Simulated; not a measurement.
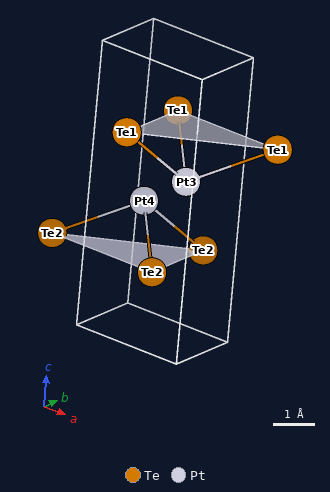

Figure 1. The input geometry of the first run (polyhedral view of the cell of the calculation, seen slightly off an axis; polyhedra are completed across the faces of the cell; atoms are numbered from 1 in the order of the input). An atom can appear more than once, as a periodic image.

# What a change does: single-point calculation on PtTe

System: PtTe (C2/m, 4 atoms in the cell).
Method of the first run: DFT, PBE, dispersion d3bj, plane waves, PAW, no spin polarisation (unnamed code).

The structure derives from an entry of the Crystallography Open Database. Text and figures count atoms from 1; the logs count them from 0 in places.

### Input, the first run
```yaml
crystal:
  lattice:
    - [3.8668669145, 3.2596e-06, -0.0066077939]
    - [-1.9334306343, 3.3488066108, 0.0066077939]
    - [-1.944986657, 1.12293857, 6.7886815758]
  atoms:
    - { symbol: Te, position: [0.6035946762, 0.3964053238, 0.8067388912] }
    - { symbol: Te, position: [0.3964053238, 0.6035946762, 0.1932611088] }
    - { symbol: Pt, position: [0.8717707834, 0.1282292166, 0.6132040684] }
    - { symbol: Pt, position: [0.1282292166, 0.8717707834, 0.3867959316] }
  symmetry: { detect: false }
kpoints:
  mp_grid: { grid: [9, 9, 5] }
hamiltonian:
  xc: pbe
  dispersion: d3bj
  pseudopotentials: { kind: paw, source: jth }
scf:
  occupations: { method: gaussian, width: 0.1 }
output:
  forces: true
  eigenvalues: true
  stress: true
```

Command:
```bash
dft run input.yaml --threads 4 --pin off --max-ram 10240MiB --backend cpu --events-out ev --progress --plain --runs-dir out
```

Hardware: 4 threads of Intel Xeon (Granite Rapids), 32 GiB of memory available, shared host.

### Output, shortened to warnings, some set-up lines, iterations and results (the first run)
```
Warning: [file] the checks of this Te dataset prove no rule for summing its radial tables, as where they were carried onto another mesh than they were made on, and Gregory's rule is taken, under which a leading mesh point left out moves its sums only by what lay on the interval it spanned. That does not make them correct, and they differ from Quantum ESPRESSO's on this file; a re-export a …
Warning: [file] the checks of this Pt dataset prove no rule for summing its radial tables, as where they were carried onto another mesh than they were made on, and Gregory's rule is taken, under which a leading mesh point left out moves its sums only by what lay on the interval it spanned. That does not make them correct, and they differ from Quantum ESPRESSO's on this file; a re-export a …
Basis set: ecut = 750 eV, 4073 PW (Γ), exchange–correlation on 72×72×128 points (8 copies of the dense FFT grid, shifted against one another)
Symmetry: 1 space group operations
k-points: 203 of 405 (time reversal used)
Initial density: superposition of atomic densities (chi_scale 0.1, normalization cell, long waves kept (reshape's long-wave potential 0.04 eV rms))
[...]
SCF iter   1: F=—  HF=-30205.561165 eV  |F-HF|=—  |Δ(HF+E_count)|=         —  Δρ=5.23e-2  dr2=2.27e0  ethr=3.10e-3  ⟨swp⟩=11.0  Hψ=35999  notcnv=0
SCF iter   2: F=—  HF=-30205.134526 eV  |F-HF|=—  |Δ(HF+E_count)|=   4.27e-1  Δρ=2.43e-2  dr2=4.49e-1  ethr=3.10e-3  ⟨swp⟩=3.8  Hψ=9265  notcnv=0  defer=13
SCF iter   3: F=—  HF=-30205.005696 eV  |F-HF|=—  |Δ(HF+E_count)|=   1.29e-1  Δρ=6.61e-3  dr2=3.80e-2  ethr=1.40e-3  ⟨swp⟩=2.7  Hψ=6441  notcnv=0  defer=27
SCF iter   4: F=—  HF=-30204.999768 eV  |F-HF|=—  |Δ(HF+E_count)|=   5.93e-3  Δρ=1.28e-3  dr2=2.24e-3  ethr=1.19e-4  ⟨swp⟩=2.5  Hψ=7090  notcnv=0  defer=27
SCF iter   5: F=—  HF=-30205.000665 eV  |F-HF|=—  |Δ(HF+E_count)|=   8.97e-4  Δρ=4.11e-4  dr2=5.71e-4  ethr=7.00e-6  ⟨swp⟩=2.6  Hψ=8962  notcnv=0  defer=27
SCF iter   6: F=—  HF=-30205.000633 eV  |F-HF|=—  |Δ(HF+E_count)|=   3.16e-5  Δρ=1.30e-4  dr2=1.16e-5  ethr=1.78e-6  ⟨swp⟩=2.6  Hψ=6786  notcnv=0  defer=27
SCF iter   7: F=—  HF=-30205.000639 eV  |F-HF|=—  |Δ(HF+E_count)|=   6.35e-6  Δρ=3.33e-5  dr2=1.41e-6  ethr=3.62e-8  ⟨swp⟩=2.4  Hψ=7770  notcnv=0  defer=27
SCF iter   8: F=—  HF=-30205.000639 eV  |F-HF|=—  |Δ(HF+E_count)|=   9.99e-8  Δρ=1.05e-5  dr2=1.13e-7  ethr=4.40e-9  ⟨swp⟩=2.6  Hψ=7808  notcnv=0  defer=27
SCF iter   9: F=-30205.000639 eV  HF=-30205.000639 eV  |F-HF|=2.95e-9  |Δ(HF+E_count)|=   2.51e-8  Δρ=2.55e-6  dr2=8.15e-9  ethr=3.13e-10  ⟨swp⟩=10.6  Hψ=27674  notcnv=0
SCF 1 converged in 9 iterations: F = -30205.000639 eV  dr2 = 8.15e-9
SCF converged after 9 iterations
Free energy (F): -30205.000639 eV
Harris-Foulkes:  -30205.000639 eV  (|F-HF|=2.95e-9)
Internal energy: -30204.991117 eV  (E = F + TS)
E sigma→0 (E₀):  -30204.995878 eV
Entropy (-TS):   -0.009522 eV (-2.381 meV/atom)
Fermi energy:    11.186025 eV
--- Per-component energies (eV) ---
  E_band       = 213.244349
  E_kinetic    = 560.965174
  E_local      = -870.164334  (includes V_loc(G=0)·N_el)
  E_nonlocal   = 266.311892
  E_hartree    = 440.145526
  E_xc         = -378.370756
  E_vxc        = -346.478172  (∫ρ·V_xc dr)
  E_paw        = -28460.808356  (= ΣΔE_a)
  E_vpaw       = -277.681063  (= ΣTr[D̂ρ^β])
  E_aug_tail   = 0.000097  (compensation charges beyond the density's cutoff)
  E_ewald      = -1760.665582
  E_disp       = -2.404778  (pairwise vdW)
  E_smearing   = -0.009522  (= −TS)
  E_closure    = -0.000000  (closes the sum)
  Σ components = -30205.000639   (vs F -30205.000639, Δ=0.00e0)
--- Forces (eV/Å), atoms counted from 1 ---
  atom   1  Te     0.00169692    -0.00097976     0.27152747
  atom   2  Te    -0.00169707     0.00097983    -0.27152866
  atom   3  Pt    -0.00113662     0.00065626    -0.27433812
  atom   4  Pt     0.00113669    -0.00065627     0.27433714
  max |Σ_I F_I| component: 2.17e-6 eV/Å
--- Stress (GPa, compression-positive) ---
        5.445815       0.016531      -0.005990
        0.016531       5.464903       0.003458
       -0.005990       0.003458       1.187622
  P = ⅓ Tr σ = 4.0328 GPa (40.328 kbar)
```

For the second run the input was changed thus:
```diff
-  symmetry: { detect: false }
+basis:
+  ecutwfc: 420
-  pseudopotentials: { kind: paw, source: jth }
+  write_density: true
+  write_potential: true
+  elf: true
+  volumetric_format: npy
```

What does this change do to the results?

The total energies belong to different models, so their difference says nothing on which is more stable or more accurate. The pressure goes from 4.03 to 2.38 GPa. The largest force goes from 0.274 to 0.000 eV/Å. The SCF takes 7 iterations against 9. The irreducible k-points go from 203 to 115. The plane waves at Γ go from 4073 to 1721. On the same kind of shared host the second run took about 0.34 times as long. The two runs start from different initial densities, which also moves the count.

### Output, shortened to warnings, some set-up lines, iterations and results (the second run)
```
Basis set: ecut = 420 eV, 1721 PW (Γ), exchange–correlation on 54×54×96 points (8 copies of the dense FFT grid, shifted against one another)
Symmetry: 4 space group operations
k-points: 115 of 405
Initial density: superposition of atomic densities (neutral atoms: chi_scale 0, normalization atom), corrected by the library's trained network
[...]
SCF iter   1: F=—  HF=-39009.527532 eV  |F-HF|=—  |Δ(HF+E_count)|=         —  Δρ=4.50e-3  dr2=1.62e-2  ethr=1.77e-3  ⟨swp⟩=6.6  Hψ=18807  notcnv=0  defer=21
SCF iter   2: F=—  HF=-39009.528296 eV  |F-HF|=—  |Δ(HF+E_count)|=   7.64e-4  Δρ=2.27e-3  dr2=5.16e-3  ethr=2.38e-5  ⟨swp⟩=2.0  Hψ=8832  notcnv=0  defer=52
SCF iter   3: F=—  HF=-39009.526767 eV  |F-HF|=—  |Δ(HF+E_count)|=   1.53e-3  Δρ=6.46e-4  dr2=2.86e-4  ethr=7.58e-6  ⟨swp⟩=2.0  Hψ=7442  notcnv=0  defer=52
SCF iter   4: F=—  HF=-39009.526852 eV  |F-HF|=—  |Δ(HF+E_count)|=   8.58e-5  Δρ=1.35e-4  dr2=3.06e-5  ethr=4.20e-7  ⟨swp⟩=2.0  Hψ=6273  notcnv=0  defer=52
SCF iter   5: F=—  HF=-39009.526864 eV  |F-HF|=—  |Δ(HF+E_count)|=   1.13e-5  Δρ=4.23e-5  dr2=4.69e-6  ethr=4.50e-8  ⟨swp⟩=2.0  Hψ=6202  notcnv=0  defer=52
SCF iter   6: F=—  HF=-39009.526865 eV  |F-HF|=—  |Δ(HF+E_count)|=   6.85e-7  Δρ=1.49e-5  dr2=5.02e-7  ethr=6.90e-9  ⟨swp⟩=2.0  Hψ=6295  notcnv=0  defer=52
SCF iter   7: F=-39009.526865 eV  HF=-39009.526865 eV  |F-HF|=1.07e-8  |Δ(HF+E_count)|=   8.04e-8  Δρ=5.26e-6  dr2=5.65e-8  ethr=1.47e-10  ⟨swp⟩=14.1  Hψ=35459  notcnv=0
SCF 1 converged in 7 iterations: F = -39009.526865 eV  dr2 = 5.65e-8
SCF converged after 7 iterations
Free energy (F): -39009.526865 eV
Harris-Foulkes:  -39009.526865 eV  (|F-HF|=1.07e-8)
Internal energy: -39009.517455 eV  (E = F + TS)
E sigma→0 (E₀):  -39009.522160 eV
Entropy (-TS):   -0.009410 eV (-2.352 meV/atom)
Fermi energy:    15.202221 eV
--- Per-component energies (eV) ---
  E_band       = -883.873082
  E_kinetic    = 1643.113108
  E_local      = -6654.963691  (includes V_loc(G=0)·N_el)
  E_nonlocal   = -221.378372
  E_hartree    = 3253.430077
  E_xc         = -774.918804
  E_vxc        = -817.758273  (∫ρ·V_xc dr)
  E_paw        = -28234.284091  (= ΣΔE_a)
  E_vpaw       = -1339.755994  (= ΣTr[D̂ρ^β])
  E_aug_tail   = -0.000023  (compensation charges beyond the density's cutoff)
  E_ewald      = -8018.110880
  E_disp       = -2.404778  (pairwise vdW)
  E_smearing   = -0.009410  (= −TS)
  E_closure    = 0.000000  (closes the sum)
  Σ components = -39009.526865   (vs F -39009.526865, Δ=0.00e0)
--- Forces (eV/Å), atoms counted from 1 ---
  atom   1  Te     0.00007396    -0.00004270    -0.00049126
  atom   2  Te    -0.00007396     0.00004270     0.00049126
  atom   3  Pt     0.00002198    -0.00001269     0.00044466
  atom   4  Pt    -0.00002198     0.00001269    -0.00044466
  max |Σ_I F_I| component: 0.00e0 eV/Å
--- Stress (GPa, compression-positive) ---
        3.553516       0.014116      -0.009140
        0.014116       3.569816       0.005277
       -0.009141       0.005277       0.003352
  P = ⅓ Tr σ = 2.3756 GPa (23.756 kbar)
```

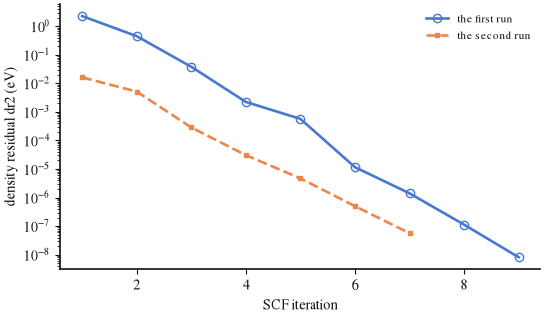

Figure 2. Convergence of the two runs: density residual dr2 against the SCF iteration. The first run takes 9 iterations in all, and the second run takes 7.

### The two runs side by side

| quantity | the first run | the second run |
| --- | --- | --- |
| outcome | converged | converged |
| free energy per atom (eV) | −7551.2502 | −9752.3817 |
| energy per atom, smearing taken to zero (eV) | −7551.2490 | −9752.3805 |
| gap on the mesh (eV) | 0.00 | 0.00 |
| pressure (GPa) | 4.03 | 2.38 |
| largest force (eV/Å) | 0.274 | 0.000 |
| SCF iterations | 9 | 7 |
| irreducible k-points | 203 | 115 |
| plane waves at Γ | 4073 | 1721 |
| wall time (shared host) | 9.6 s | 3.2 s |

For both runs: Spin–orbit coupling is left out, which matters for Pt.
